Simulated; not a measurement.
## HfO₂: geometry relaxation (part 2 of 2)

HfO₂ (Pmmn, 6 atoms in the cell); DFT PBE, scalar-relativistic, plane waves, PAW, no spin polarisation; cutoff 420 eV, 6×6×4 k-mesh, Gaussian smearing of 0.02 eV. The structure derives from a Materials Project entry. It belongs to a series of runs on one base structure; here: uniaxial strain along a, b, c and atoms relaxed: +3.0 %.

Geometry of the input (Å; fractional positions):
```
3.7124  0.0000  0.0000
0.0000  3.5773  0.0000
0.0000  0.0000  5.2245
Hf 0.5000  0.5000  0.5022
Hf 0.0000  0.0000  -0.0022
O  0.0000  0.5000  0.6920
O  0.5000  0.0000  0.8080
O  0.5000  0.0000  0.3065
O  0.0000  0.5000  0.1935
```

Output, continued
```
SCF iter   1: F=—  HF=-33723.002725 eV  |F-HF|=—  |Δ(HF+E_count)|=         —  Δρ=8.23e-6  dr2=1.11e-8  ethr=8.13e-8  ⟨swp⟩=3.2  Hψ=13103  notcnv=0
eigensolver tolerance schedule: the retry pair's looser diagonalisation over-reported the residual by 5564.39 of it (diagonalisation noise at 0.17 of the residual, at the tolerance the schedule requests for it); recorded, not acted on — ethr = c·dr2/N_el stays at c = 1.0e-1
preconditioner: auto → Resta (q_TF=auto, 2.772 Å⁻¹)  ε∞=5.4  [insulator: Δε(μ)=4.554 eV  Ē_g=18.108 eV  σ=0.020 eV  W_gap=1.00  n_scr=28 (ndim 8)  ℏωp=37.9 eV  f_vac=0.064  D(μ)=0.00/eV (n_scr^D=0)  ε∞_Penn≈5.4]
SCF iter   2: F=—  HF=-33723.002579 eV  |F-HF|=—  |Δ(HF+E_count)|=   1.46e-4  Δρ=4.26e-6  dr2=4.38e-9  ethr=1.46e-11  ⟨swp⟩=3.1  Hψ=5798  notcnv=0
SCF iter   3: F=—  HF=-33723.002579 eV  |F-HF|=—  |Δ(HF+E_count)|=   3.56e-8  Δρ=2.57e-6  dr2=1.48e-9  ethr=5.76e-12  ⟨swp⟩=3.0  Hψ=3997  notcnv=0
SCF iter   4: F=—  HF=-33723.002579 eV  |F-HF|=—  |Δ(HF+E_count)|=   2.29e-8  Δρ=4.59e-7  dr2=9.64e-11  ethr=1.95e-12  ⟨swp⟩=2.5  Hψ=3722  notcnv=0
SCF iter   5: F=—  HF=-33723.002579 eV  |F-HF|=—  |Δ(HF+E_count)|=  1.02e-10  Δρ=2.94e-7  dr2=1.92e-11  ethr=1.00e-12  ⟨swp⟩=2.0  Hψ=3004  notcnv=0
SCF iter   6: F=—  HF=-33723.002579 eV  |F-HF|=—  |Δ(HF+E_count)|=  1.02e-10  Δρ=2.07e-7  dr2=1.09e-11  ethr=1.00e-12  ⟨swp⟩=5.7  Hψ=10057  notcnv=0
SCF iter   7: F=-33723.002579 eV  HF=-33723.002579 eV  |F-HF|=1.46e-11  |Δ(HF+E_count)|=  5.82e-11  Δρ=3.61e-8  dr2=5.65e-13  ethr=1.00e-12  ⟨swp⟩=4.0  Hψ=9575  notcnv=0
SCF 9 converged in 7 iterations: F = -33723.002579 eV  dr2 = 5.65e-13
relax step   9: F+E_penalty+E_count = -33723.00257927 eV  Δ(F+E_penalty+E_count) = +3.739e-5 eV  max|allowed force component| = 3.381e-4 eV/Å  Δτ_max = 0.0000 Å  P = -1.930 GPa  Ω = 69.110 Å³  fix = [a, alpha, beta, gamma]  reactions: a -5.790 GPa  stress off target by 3.26e-3 GPa on what of the cell is left free  SCF on the basis re-selected at this cell (its energy is not comparable with the rows above)  (7 SCF iters)
```

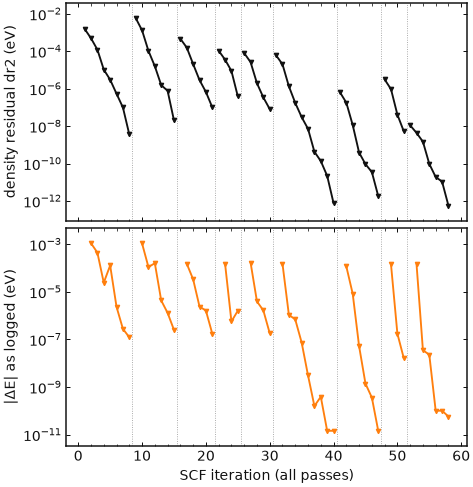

**Figure 1.** Convergence of the self-consistent field: density residual dr2 and size of the energy change against the SCF iteration. The dotted lines part the SCF passes of the relaxation: geometry steps, rejected trials and re-solves on a re-selected basis. The 9 passes take 4 to 10 iterations each, 58 in all.

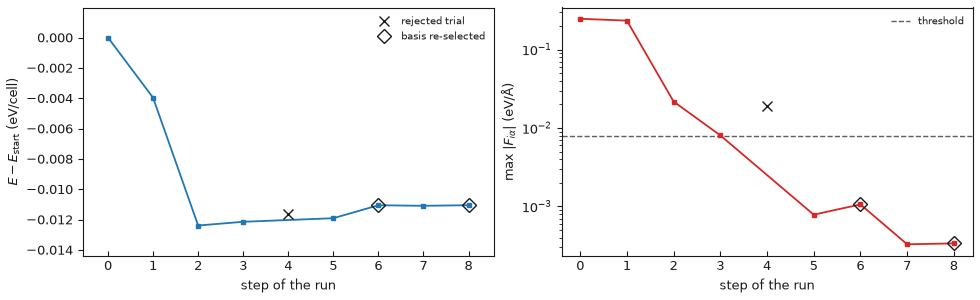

**Figure 2.** Progress of the relaxation, step by step (the first geometry is step 0 here and step 1 in the log).

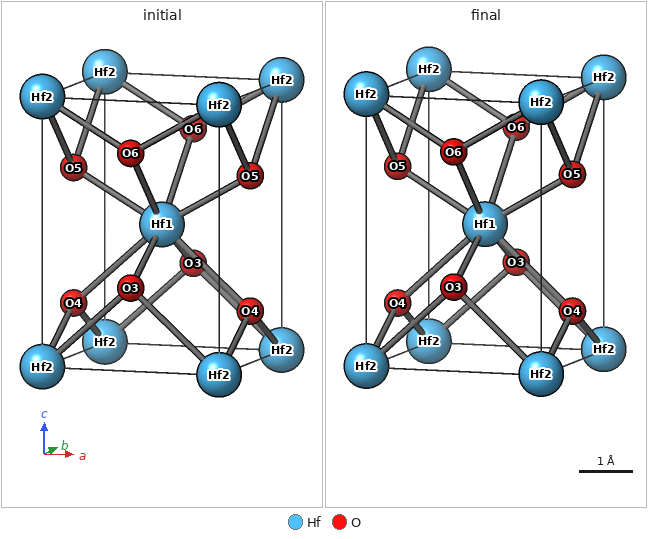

**Figure 3.** Before (left) and after (right) the relaxation, at one scale (ball-and-stick view of the cell of the calculation, set on other vectors, seen slightly off an axis). The energy falls by 11.1 meV per cell of the calculation in 6 geometry steps. Largest force component: 0.25 eV/Å at the start, 0.00034 eV/Å at the end. Pressure: −3.37 GPa at the start and −1.93 GPa at the end. The line search rejected the trial step at point 4 (counted from 0) and went back. The largest moves relative to the cell, 0.012 Å, are those of Hf1 and Hf2. By element the largest moves are Hf 0.012 Å, O 0.008 Å. The drawn cell changes as follows: a 3.577 → 3.540 Å (−1.1 %), b stays at 3.712 Å, c 5.224 → 5.259 Å (+0.7 %); the volume changes by −0.4 %. Among the contacts that change: Hf1–O6 2.459 → 2.475 Å, Hf1–O4 2.398 → 2.388 Å, Hf1–O5 2.060 → 2.053 Å, Hf1–O3 2.104 → 2.098 Å. The space group stays Pmmn (No. 59). The energy change given includes the shifts at the re-selections in mid-walk, which come without any move. A last SCF at the same geometry on a re-selected plane-wave basis shifts the energy by +0.0 meV per cell of the calculation. (Atoms are counted from 1 in the order of the input.)

```
basis re-selected at this cell: Δ(F+E_penalty+E_count) = +3.739e-5 eV, ΔP = -0.000 GPa vs the last step (what re-selecting the basis moved, of the pressure what is left beyond the Pulay correction that the steps carried, after the strain that the cell walked since its last selection, with what the two solves' SCF thresholds leave and, on support functions, any second-order correction that the steps lacked; it is no measure of the basis error at this ecutwfc). This SCF's stress stands 3.26e-3 GPa from its target on what of the cell is left free (relax.cell.stress_tol is 1.50e-2 GPa) and its largest allowed force component is 3.38e-4 eV/Å (relax.f_tol is 8.00e-3 eV/Å): within both
SCF converged after 7 iterations
Free energy (F): -33723.002579 eV
Harris-Foulkes:  -33723.002579 eV  (|F-HF|=1.46e-11)
Internal energy: -33723.002579 eV  (E = F + TS)
E sigma→0 (E₀):  -33723.002579 eV
Fermi energy:    16.514710 eV
--- Per-component energies (eV) ---
  E_band       = 12.874698
  E_kinetic    = 1540.337965
  E_local      = -11915.506845  (includes V_loc(G=0)·N_el)
  E_nonlocal   = -2294.569204
  E_hartree    = 5440.644943
  E_xc         = -894.601296
  E_vxc        = -908.316201  (∫ρ·V_xc dr)
  E_paw        = -14485.520786  (= ΣΔE_a)
  E_vpaw       = 2709.629094  (= ΣTr[D̂ρ^β])
  E_aug_tail   = 0.010004  (compensation charges beyond the density's cutoff)
  E_ewald      = -11113.797360
  E_smearing   = -0.000000  (= −TS)
  E_closure    = -0.000000  (closes the sum)
  Σ components = -33723.002579   (vs F -33723.002579, Δ=0.00e0)
--- Forces (eV/Å), atoms counted from 1 ---
  atom   1  Hf     0.00000000    -0.00000000     0.00033812
  atom   2  Hf     0.00000000     0.00000000    -0.00033812
  atom   3  O      0.00000000    -0.00000000    -0.00009084
  atom   4  O      0.00000000     0.00000000     0.00009084
  atom   5  O      0.00000000    -0.00000000    -0.00002982
  atom   6  O     -0.00000000     0.00000000     0.00002982
  max |Σ_I F_I| component: 1.69e-20 eV/Å
--- Stress (GPa, compression-positive) ---
       -5.790119       0.000000      -0.000000
        0.000000      -0.003077       0.000000
       -0.000000       0.000000       0.003264
  P = ⅓ Tr σ = -1.9300 GPa (-19.300 kbar)
--- Band table (eV; the first three rows and the last of 48) ---
  k-point 0: bands = ["-46.2270", "-46.2144", "-15.2001", "-14.8986", "-14.8604", "-14.8601", "-14.8024", "-14.7760", "-3.6608", "-2.2057", "-1.9368", "-1.4722", "3.8834", "3.8849", "3.8876", "3.8895", "3.8957", "3.9115", "3.9170", "3.9215", "3.9282", "3.9285", "3.9328", "3.9431", "3.9448", "4.0823", "9.1655", "9.6428", "9.8232", "9.9266", "11.5097", "11.7827", "12.6334", "12.9575", "13.4136", "13.9699", "14.0531", "14.1769", "18.7916", "18.7970", "19.8855", "20.1195", "20.5298", "21.4762", "22.4270", "23.2870"]
  k-point 1: bands = ["-46.2252", "-46.2162", "-15.1536", "-14.9130", "-14.8851", "-14.8481", "-14.8161", "-14.7884", "-3.4407", "-2.2420", "-2.1007", "-1.5635", "3.8848", "3.8860", "3.8885", "3.8918", "3.8968", "3.9145", "3.9184", "3.9202", "3.9278", "3.9278", "3.9297", "3.9425", "3.9429", "4.0506", "9.6733", "9.9629", "10.0704", "10.1876", "11.1283", "11.2303", "12.6072", "13.0967", "13.1928", "13.2255", "14.0003", "14.2074", "18.9560", "19.1024", "19.8924", "19.9682", "21.0998", "22.2750", "22.5652", "23.3384"]
  k-point 2: bands = ["-46.2216", "-46.2198", "-15.0479", "-15.0251", "-14.8587", "-14.8427", "-14.8211", "-14.8155", "-2.9250", "-2.8257", "-1.8945", "-1.7715", "3.8864", "3.8876", "3.8940", "3.8970", "3.8976", "3.9022", "3.9153", "3.9209", "3.9233", "3.9267", "3.9280", "3.9397", "3.9824", "3.9947", "10.2200", "10.3955", "10.6628", "10.6908", "10.9382", "11.0719", "11.5441", "11.5914", "13.3984", "13.4315", "14.0279", "14.2378", "19.3310", "19.4565", "19.7128", "19.7377", "22.3477", "22.5343", "22.8396", "23.3695"]
  k-point 47: bands = ["-46.2118", "-46.2118", "-15.1180", "-15.1180", "-15.0389", "-15.0389", "-14.9395", "-14.9395", "-1.9668", "-1.9668", "-1.7672", "-1.7672", "3.8736", "3.8736", "3.8869", "3.8869", "3.8899", "3.8899", "3.9009", "3.9009", "3.9031", "3.9031", "3.9465", "3.9465", "3.9519", "3.9519", "9.8103", "9.8103", "9.9865", "9.9865", "12.1949", "12.1949", "12.5366", "12.5366", "12.6278", "12.6278", "14.0459", "14.0459", "19.9149", "19.9149", "20.4010", "20.4010", "20.7754", "20.7754", "21.5015", "21.5015"]
--- Relaxed structure (7 steps of the walk, 6 accepted, 2 SCFs on fresh bases) ---
  F+E_penalty+E_count = -33723.00257927 eV   max|allowed force component| = 3.381e-4 eV/Å   (the final SCF, on the basis selected at the relaxed cell)
  cell:  # Å, volume = 69.1105 Å³
    - [3.7124339275, 3.7287401723436044e-113, -6.185077522856229e-129]
    - [3.5929850689808485e-113, 3.5396802947770687, -1.754776105014905e-127]
    - [-8.704225015226757e-129, -2.5627921401739436e-127, 5.259218145278149]
  atoms:
    - { symbol: Hf, position: [0.49999999999999994, 0.5, 0.5045259201502362] }
    - { symbol: Hf, position: [-1.83733960511583e-35, 5.860484468711888e-35, -0.0045259201502362905] }
    - { symbol: O, position: [3.512561009780264e-35, 0.5, 0.6905018308581704] }
    - { symbol: O, position: [0.49999999999999994, -1.5422327549241809e-35, 0.8094981691418293] }
    - { symbol: O, position: [0.49999999999999994, -5.411834940006671e-35, 0.3067916420396103] }
    - { symbol: O, position: [-2.6479306073728144e-35, 0.5, 0.19320835796038968] }
```

Trajectory as extended XYZ (Å, eV, eV/Å), 9 frames, from step=1 to step=9
```
6
Lattice="3.7124 0.0000 0.0000 0.0000 3.5773 0.0000 0.0000 0.0000 5.2245" Properties=species:S:1:pos:R:3:forces:R:3 step=1 energy=-33722.99153 pressure_GPa=-3.37
Hf    1.8562    1.7886    2.6239    0.0000   0.0000   0.2468
Hf    0.0000    0.0000   -0.0116    0.0000   0.0000  -0.2468
O     0.0000    1.7886    3.6152    0.0000   0.0000  -0.0758
O     1.8562    0.0000    4.2215    0.0000   0.0000   0.0758
O     1.8562    0.0000    1.6015    0.0000   0.0000  -0.0853
O     0.0000    1.7886    1.0108    0.0000   0.0000   0.0853
6
Lattice="3.7124 0.0000 0.0000 0.0000 3.5234 0.0000 0.0000 0.0000 5.2874" Properties=species:S:1:pos:R:3:forces:R:3 step=2 energy=-33722.99549 pressure_GPa=-2.41
Hf    1.8562    1.7617    2.6686    0.0000   0.0000  -0.1223
Hf    0.0000    0.0000   -0.0249    0.0000   0.0000   0.1223
O     0.0000    1.7617    3.6492    0.0000   0.0000   0.0837
O     1.8562    0.0000    4.2819    0.0000   0.0000  -0.0837
O     1.8562    0.0000    1.6047    0.0000   0.0000   0.2337
O     0.0000    1.7617    1.0390    0.0000   0.0000  -0.2337
6
Lattice="3.7124 0.0000 0.0000 0.0000 3.5391 0.0000 0.0000 0.0000 5.2483" Properties=species:S:1:pos:R:3:forces:R:3 step=3 energy=-33723.00392 pressure_GPa=-1.64
Hf    1.8562    1.7695    2.6482    0.0000   0.0000  -0.0217
Hf    0.0000    0.0000   -0.0240    0.0000   0.0000   0.0217
O     0.0000    1.7695    3.6285    0.0000   0.0000  -0.0094
O     1.8562    0.0000    4.2439    0.0000   0.0000   0.0094
O     1.8562    0.0000    1.6055    0.0000   0.0000   0.0036
O     0.0000    1.7695    1.0186    0.0000   0.0000  -0.0036
6
Lattice="3.7124 0.0000 0.0000 0.0000 3.5396 0.0000 0.0000 0.0000 5.2553" Properties=species:S:1:pos:R:3:forces:R:3 step=4 energy=-33723.00367 pressure_GPa=-1.77
Hf    1.8562    1.7698    2.6513    0.0000   0.0000  -0.0022
Hf    0.0000    0.0000   -0.0237    0.0000   0.0000   0.0022
O     0.0000    1.7698    3.6289    0.0000   0.0000   0.0081
O     1.8562    0.0000    4.2540    0.0000   0.0000  -0.0081
O     1.8562    0.0000    1.6114    0.0000   0.0000  -0.0004
O     0.0000    1.7698    1.0162    0.0000   0.0000   0.0004
6
Lattice="3.7124 0.0000 0.0000 0.0000 3.5432 0.0000 0.0000 0.0000 5.2569" Properties=species:S:1:pos:R:3:forces:R:3 step=5 energy=-33723.00317 pressure_GPa=-2.21 accepted=F
Hf    1.8562    1.7716    2.6515    0.0000   0.0000  -0.0046
Hf    0.0000    0.0000   -0.0230    0.0000   0.0000   0.0046
O     0.0000    1.7716    3.6326    0.0000   0.0000  -0.0109
O     1.8562    0.0000    4.2527    0.0000   0.0000   0.0109
O     1.8562    0.0000    1.6098    0.0000   0.0000   0.0189
O     0.0000    1.7716    1.0187    0.0000   0.0000  -0.0189
6
Lattice="3.7124 0.0000 0.0000 0.0000 3.5409 0.0000 0.0000 0.0000 5.2579" Properties=species:S:1:pos:R:3:forces:R:3 step=6 energy=-33723.00344 pressure_GPa=-1.95
Hf    1.8562    1.7704    2.6525    0.0000   0.0000  -0.0008
Hf    0.0000    0.0000   -0.0236    0.0000   0.0000   0.0008
O     0.0000    1.7704    3.6308    0.0000   0.0000   0.0005
O     1.8562    0.0000    4.2560    0.0000   0.0000  -0.0005
O     1.8562    0.0000    1.6128    0.0000   0.0000   0.0006
O     0.0000    1.7704    1.0161    0.0000   0.0000  -0.0006
6
Lattice="3.7124 0.0000 0.0000 0.0000 3.5409 0.0000 0.0000 0.0000 5.2579" Properties=species:S:1:pos:R:3:forces:R:3 step=7 energy=-33723.00258 pressure_GPa=-1.97
Hf    1.8562    1.7704    2.6525    0.0000   0.0000  -0.0011
Hf    0.0000    0.0000   -0.0236    0.0000   0.0000   0.0011
O     0.0000    1.7704    3.6308    0.0000   0.0000   0.0003
O     1.8562    0.0000    4.2560    0.0000   0.0000  -0.0003
O     1.8562    0.0000    1.6128    0.0000   0.0000   0.0010
O     0.0000    1.7704    1.0161    0.0000   0.0000  -0.0010
6
Lattice="3.7124 0.0000 0.0000 0.0000 3.5397 0.0000 0.0000 0.0000 5.2592" Properties=species:S:1:pos:R:3:forces:R:3 step=8 energy=-33723.00262 pressure_GPa=-1.93
Hf    1.8562    1.7698    2.6534    0.0000   0.0000   0.0003
Hf    0.0000    0.0000   -0.0238    0.0000   0.0000  -0.0003
O     0.0000    1.7698    3.6315    0.0000   0.0000  -0.0001
O     1.8562    0.0000    4.2573    0.0000   0.0000   0.0001
O     1.8562    0.0000    1.6135    0.0000   0.0000   0.0000
O     0.0000    1.7698    1.0161    0.0000   0.0000   0.0000
6
Lattice="3.7124 0.0000 0.0000 0.0000 3.5397 0.0000 0.0000 0.0000 5.2592" Properties=species:S:1:pos:R:3:forces:R:3 step=9 energy=-33723.00258 pressure_GPa=-1.93
Hf    1.8562    1.7698    2.6534    0.0000   0.0000   0.0003
Hf    0.0000    0.0000   -0.0238    0.0000   0.0000  -0.0003
O     0.0000    1.7698    3.6315    0.0000   0.0000  -0.0001
O     1.8562    0.0000    4.2573    0.0000   0.0000   0.0001
O     1.8562    0.0000    1.6135    0.0000   0.0000   0.0000
O     0.0000    1.7698    1.0161    0.0000   0.0000   0.0000
```

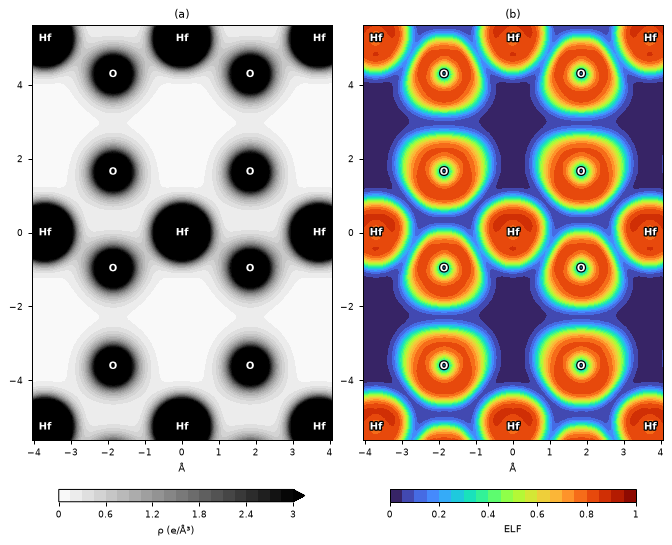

**Figure 4.** (a) valence electron density; (b) electron localisation function on the (100) plane of the conventional cell. The section cuts through Hf and O sites. Hf–O (2.10 Å): ρ is about 0.75 e/Å³ halfway; the ELF peaks at about 0.85 in the valence shell of O, 0.6 Å from its nucleus, and drops to about 0.20 between the two atoms. Away from the nuclei the density in this plane falls to 0.02 e/Å³ at its lowest. The strong features right at Hf lie inside the PAW spheres (semicore, d or f shells) and say nothing about bonding. In a PAW calculation such maps are meaningful between the atoms, not at the nuclei.

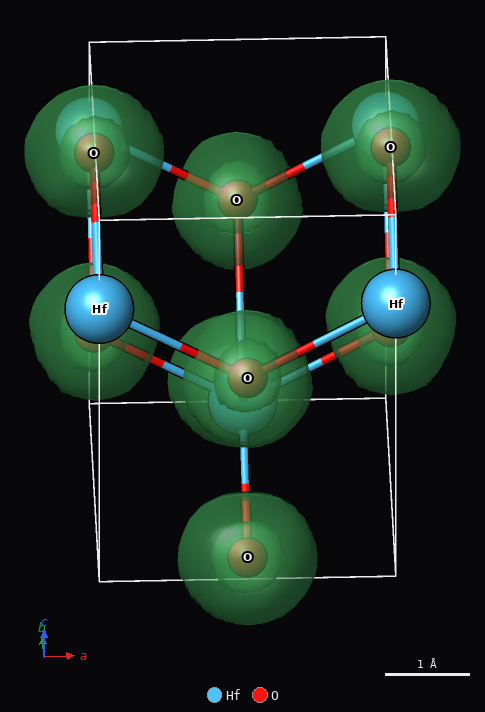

**Figure 5.** Isosurface of the electron localisation function at 0.75 (green), seen at an oblique angle. Only the valence region is drawn (cores and ρ < 0.01 e/Å³ removed). Sticks mark near contacts. The outline is the cell set on symmetry axes. Profiles from the grid: Hf–O (2.05 Å): the ELF peaks at about 0.85 in the valence shell of O, 0.6 Å from its nucleus, and drops to about 0.20 between the two atoms. Hf–O (2.10 Å): the ELF peaks at about 0.85 in the valence shell of O, 0.6 Å from its nucleus, and drops to about 0.20 between the two atoms.

Timing: the PBE cell relaxation behind this (6 atoms in its input) took 93 s on one thread of Arm Neoverse V2, with a peak memory of 0.41 GiB. Command: `dft run input.yaml --threads 1 --pin off --max-ram 2560MiB --backend cpu --events-out ev --progress --plain --runs-dir out`. The host was shared with other jobs. The program was a development build.
